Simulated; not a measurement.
## Single-point calculation, with input and output: Lu2InNi2 (part 2 of 2)

Continued. System: Lu2InNi2 (P4/mbm, 10 atoms in the cell). Method: DFT PBEsol, scalar-relativistic, plane waves, PAW, spin-polarised; cutoff 420 eV, 4×4×6 k-mesh, Gaussian smearing of 0.1 eV, collinear spins. The structure derives from a Materials Project entry.

Geometry of the input (Å; fractional positions):
```
7.2600  0.0000  0.0000
0.0000  7.2600  0.0000
0.0000  0.0000  3.4542
In 0.5000  0.5000  0.0000
In 0.0000  0.0000  0.0000
Lu 0.1727  0.6727  0.5000
Lu 0.8273  0.3273  0.5000
Lu 0.3273  0.1727  0.5000
Lu 0.6727  0.8273  0.5000
Ni 0.6205  0.1205  0.0000
Ni 0.3795  0.8795  0.0000
Ni 0.8795  0.6205  0.0000
Ni 0.1205  0.3795  0.0000
```

Output, continued
```
--- Forces (eV/Å), atoms counted from 1 ---
  atom   1  In    -0.00000000    -0.00000000     0.00000000
  atom   2  In    -0.00000000     0.00000000     0.00000000
  atom   3  Lu     0.03019335     0.03019335     0.00000000
  atom   4  Lu    -0.03019335    -0.03019335     0.00000000
  atom   5  Lu    -0.03019335     0.03019335     0.00000000
  atom   6  Lu     0.03019335    -0.03019335     0.00000000
  atom   7  Ni    -0.02053845    -0.02053845     0.00000000
  atom   8  Ni     0.02053845     0.02053845     0.00000000
  atom   9  Ni     0.02053845    -0.02053845     0.00000000
  atom  10  Ni    -0.02053845     0.02053845     0.00000000
  max |Σ_I F_I| component: 4.86e-17 eV/Å
--- Stress (GPa, compression-positive) ---
       -0.990904       0.000000       0.000000
        0.000000      -0.990904       0.000000
        0.000000       0.000000       0.530286
  P = ⅓ Tr σ = -0.4838 GPa (-4.838 kbar)
--- Band table (eV; the first three rows and the last of 48) ---
  k-point 0 ↑: bands = ["-86.4945", "-86.4945", "-86.4883", "-86.4883", "-47.1171", "-47.1170", "-47.1111", "-47.1111", "-47.0668", "-47.0663", "-47.0034", "-47.0034", "-47.0002", "-47.0002", "-46.9940", "-46.9939", "-39.5581", "-39.5519", "-39.5511", "-39.5511", "-10.4116", "-10.4013", "-10.3854", "-10.3854", "-10.3038", "-10.2833", "-10.2069", "-10.2069", "-10.1459", "-10.1327", "-10.1314", "-10.1314", "1.8864", "1.8963", "2.0098", "2.0326", "2.0386", "2.0492", "2.0492", "2.0502", "2.0595", "2.0595", "7.6250", "9.7111", "11.2701", "11.2701", "11.5402", "11.5755", "11.5887", "11.5887", "11.5959", "11.5959", "11.6063", "11.6093", "11.6097", "11.6156", "11.6161", "11.6171", "11.6171", "11.6239", "11.6365", "11.6367", "11.6367", "11.6433", "11.6500", "11.6500", "11.6507", "11.6507", "11.6522", "11.6584", "11.6597", "11.6673", "11.6778", "11.6778", "11.9953", "12.1656", "13.1901", "13.3692", "13.3692", "13.4928", "13.5548", "13.5548", "13.6890", "13.8540", "14.2599", "14.2599", "14.2653", "14.3122", "14.3690", "14.3690", "14.6230", "14.8420", "14.8420", "14.8851", "15.0421", "15.2078", "15.5125", "15.5125", "15.5764", "17.2137", "17.7996", "17.9783", "17.9783", "18.1897", "18.2623", "18.7666", "18.7666", "19.2319", "19.5951", "19.5951", "20.8131", "20.8676", "20.9318", "21.1228", "21.2789", "21.5022", "21.5537", "21.5537", "21.9083", "21.9083", "22.1869"]
  k-point 1 ↑: bands = ["-86.4945", "-86.4945", "-86.4883", "-86.4883", "-47.1177", "-47.1176", "-47.1116", "-47.1116", "-47.0666", "-47.0663", "-47.0034", "-47.0034", "-47.0001", "-47.0001", "-46.9940", "-46.9938", "-39.5553", "-39.5495", "-39.5487", "-39.5487", "-10.4025", "-10.3884", "-10.3768", "-10.3768", "-10.2962", "-10.2774", "-10.2245", "-10.2050", "-10.2041", "-10.2041", "-10.2000", "-10.2000", "1.9498", "1.9580", "2.0204", "2.0275", "2.0275", "2.0295", "2.0295", "2.0346", "2.0412", "2.0474", "8.0681", "9.9128", "11.5544", "11.5544", "11.5611", "11.5733", "11.5984", "11.5984", "11.6079", "11.6079", "11.6086", "11.6106", "11.6154", "11.6161", "11.6182", "11.6213", "11.6248", "11.6248", "11.6313", "11.6313", "11.6379", "11.6411", "11.6452", "11.6452", "11.6456", "11.6473", "11.6481", "11.6640", "11.6640", "11.6647", "11.7828", "11.7828", "12.3143", "12.3222", "13.3025", "13.5284", "13.5284", "13.6190", "13.6473", "13.6473", "13.7298", "13.9464", "14.0628", "14.2029", "14.2163", "14.2163", "14.3738", "14.4691", "14.4691", "14.8007", "14.8007", "14.9173", "15.0252", "15.2144", "15.4083", "15.4083", "15.9897", "17.1347", "17.5667", "17.7391", "17.8194", "17.9438", "17.9438", "18.6254", "18.6917", "18.6917", "18.9781", "19.6870", "19.7211", "19.7211", "20.2645", "20.5382", "20.5382", "21.5543", "21.6958", "22.3118", "22.3118", "22.5371", "23.6142"]
  k-point 2 ↑: bands = ["-86.4944", "-86.4944", "-86.4882", "-86.4882", "-47.1190", "-47.1187", "-47.1126", "-47.1126", "-47.0664", "-47.0662", "-47.0032", "-47.0032", "-47.0000", "-47.0000", "-46.9939", "-46.9938", "-39.5495", "-39.5447", "-39.5437", "-39.5437", "-10.3843", "-10.3777", "-10.3629", "-10.3598", "-10.3598", "-10.3461", "-10.3454", "-10.3454", "-10.2808", "-10.2653", "-10.1868", "-10.1868", "1.9666", "1.9666", "1.9891", "1.9891", "2.0348", "2.0382", "2.0407", "2.0533", "2.0771", "2.0812", "9.3055", "10.4652", "11.5573", "11.5901", "11.5901", "11.6028", "11.6077", "11.6105", "11.6105", "11.6145", "11.6168", "11.6168", "11.6190", "11.6235", "11.6238", "11.6262", "11.6300", "11.6332", "11.6332", "11.6387", "11.6387", "11.6414", "11.6466", "11.6537", "11.6537", "11.6605", "11.6656", "11.6694", "11.6694", "11.6734", "12.3932", "12.5964", "12.5964", "12.9404", "13.2875", "13.3528", "13.5052", "13.5052", "13.8118", "13.9732", "14.0095", "14.0095", "14.0692", "14.1758", "14.3987", "14.3987", "14.4292", "14.5381", "14.5381", "14.7937", "14.7937", "14.8284", "14.8595", "15.2255", "15.3238", "15.4295", "15.4295", "15.9231", "16.9356", "17.1150", "17.1436", "17.1436", "17.2956", "18.1927", "18.7806", "18.7806", "19.3797", "19.5153", "19.7395", "19.7395", "19.8693", "20.3708", "20.3708", "21.9844", "21.9988", "22.2708", "22.3727", "22.4808", "22.4808"]
  k-point 23 ↓: bands = ["-86.4944", "-86.4944", "-86.4882", "-86.4882", "-47.1194", "-47.1194", "-47.1131", "-47.1131", "-47.0662", "-47.0662", "-47.0032", "-47.0032", "-46.9999", "-46.9999", "-46.9938", "-46.9938", "-39.5445", "-39.5445", "-39.5413", "-39.5413", "-10.4319", "-10.4319", "-10.4173", "-10.4173", "-10.3413", "-10.3413", "-10.3255", "-10.3255", "-10.3049", "-10.3049", "-10.1885", "-10.1885", "1.9385", "1.9385", "1.9676", "1.9676", "2.0392", "2.0392", "2.0499", "2.0499", "2.1421", "2.1421", "10.7490", "10.7490", "11.5818", "11.5818", "11.6027", "11.6027", "11.6052", "11.6052", "11.6102", "11.6102", "11.6181", "11.6181", "11.6206", "11.6206", "11.6355", "11.6355", "11.6419", "11.6419", "11.6437", "11.6437", "11.6506", "11.6506", "11.6604", "11.6604", "11.6660", "11.6660", "11.6700", "11.6700", "11.6889", "11.6889", "12.2701", "12.2701", "12.6951", "12.6951", "13.1123", "13.1123", "14.0118", "14.0118", "14.0481", "14.0481", "14.0676", "14.0676", "14.1625", "14.1625", "14.5107", "14.5107", "14.7083", "14.7083", "14.8062", "14.8062", "14.8948", "14.8948", "15.0356", "15.0356", "15.0747", "15.0747", "15.7632", "15.7632", "16.1746", "16.1746", "16.4585", "16.4585", "16.7948", "16.7948", "18.9749", "18.9749", "19.5487", "19.5487", "19.5851", "19.5851", "20.8037", "20.8037", "21.7476", "21.7476", "22.6339", "22.6339", "23.0352", "23.0352", "23.7928"]
--- Löwdin populations: 10 sites ---
  site symbol       q [e]    m [muB]
     0     In     13.4544    -0.0000
     1     In     13.4544    -0.0000
     2     Lu     24.9431    -0.0000
     3     Lu     24.9431    -0.0000
     4     Lu     24.9431    -0.0000
     5     Lu     24.9431    -0.0000
     6     Ni     17.6651     0.0000
     7     Ni     17.6651     0.0000
     8     Ni     17.6651     0.0000
     9     Ni     17.6651     0.0000
  spilling = 0.003325 (of n_electrons = 198.000000)
```

File populations.tsv
```
# site	symbol	l	j	q_up	q_dn
# orbitals = lowdin
# n_electrons = 198.000000
# spilling = 0.003325
# projection_atom_Lu: [Kr 4d10] 4f14 5s2 5p6 5d1 6s2
0	In	0_5S	-	0.546521	0.546521
0	In	1_5P	-	1.197045	1.197047
0	In	2_4D	-	4.983610	4.983610
1	In	0_5S	-	0.546521	0.546521
1	In	1_5P	-	1.197045	1.197047
1	In	2_4D	-	4.983610	4.983610
2	Lu	0_5S	-	0.988459	0.988459
2	Lu	0_6S	-	0.310458	0.310459
2	Lu	1_5P	-	2.991032	2.991032
2	Lu	2_5D	-	1.187764	1.187768
2	Lu	3_4F	-	6.993837	6.993837
3	Lu	0_5S	-	0.988459	0.988459
3	Lu	0_6S	-	0.310458	0.310459
3	Lu	1_5P	-	2.991032	2.991032
3	Lu	2_5D	-	1.187764	1.187768
3	Lu	3_4F	-	6.993837	6.993837
4	Lu	0_5S	-	0.988459	0.988459
4	Lu	0_6S	-	0.310458	0.310459
4	Lu	1_5P	-	2.991032	2.991032
4	Lu	2_5D	-	1.187764	1.187768
4	Lu	3_4F	-	6.993837	6.993837
5	Lu	0_5S	-	0.988459	0.988459
5	Lu	0_6S	-	0.310458	0.310459
5	Lu	1_5P	-	2.991032	2.991032
5	Lu	2_5D	-	1.187764	1.187768
5	Lu	3_4F	-	6.993837	6.993837
6	Ni	0_3S	-	0.992174	0.992174
6	Ni	0_4S	-	0.373981	0.373981
6	Ni	1_3P	-	2.994503	2.994503
6	Ni	2_3D	-	4.471901	4.471899
7	Ni	0_3S	-	0.992174	0.992174
7	Ni	0_4S	-	0.373981	0.373981
7	Ni	1_3P	-	2.994503	2.994503
7	Ni	2_3D	-	4.471901	4.471899
8	Ni	0_3S	-	0.992174	0.992174
8	Ni	0_4S	-	0.373981	0.373981
8	Ni	1_3P	-	2.994503	2.994503
8	Ni	2_3D	-	4.471901	4.471899
9	Ni	0_3S	-	0.992174	0.992174
9	Ni	0_4S	-	0.373981	0.373981
9	Ni	1_3P	-	2.994503	2.994503
9	Ni	2_3D	-	4.471901	4.471899
```

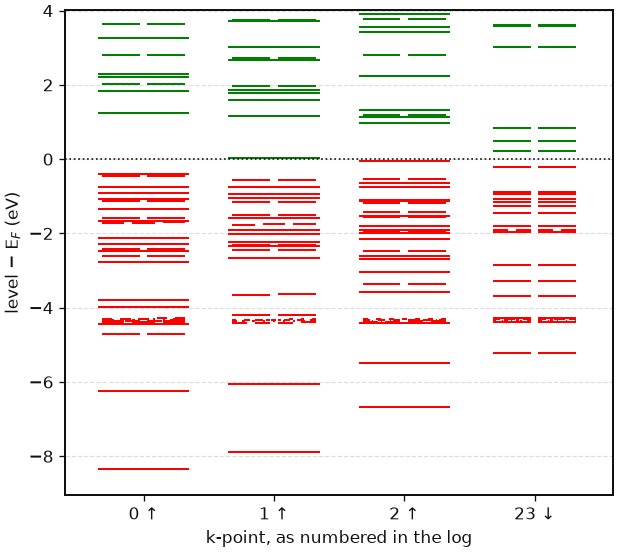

Fig. 1: Kohn–Sham levels near the Fermi level (dotted) at the few k-points that the log prints; levels within 0.02 eV of each other stand side by side. The system is metallic on the full mesh.

Run time: the PBEsol single point behind this (10 atoms in its input) took 24 s on 8 threads of Intel Xeon Platinum 8488C (Sapphire Rapids), with a peak memory of 1.7 GiB. The command was `dft run input.yaml --threads 8 --pin off --max-ram 14336MiB --backend cpu --events-out ev --progress --plain --runs-dir out`. The host was shared, so the time is rough. The program was a development build.
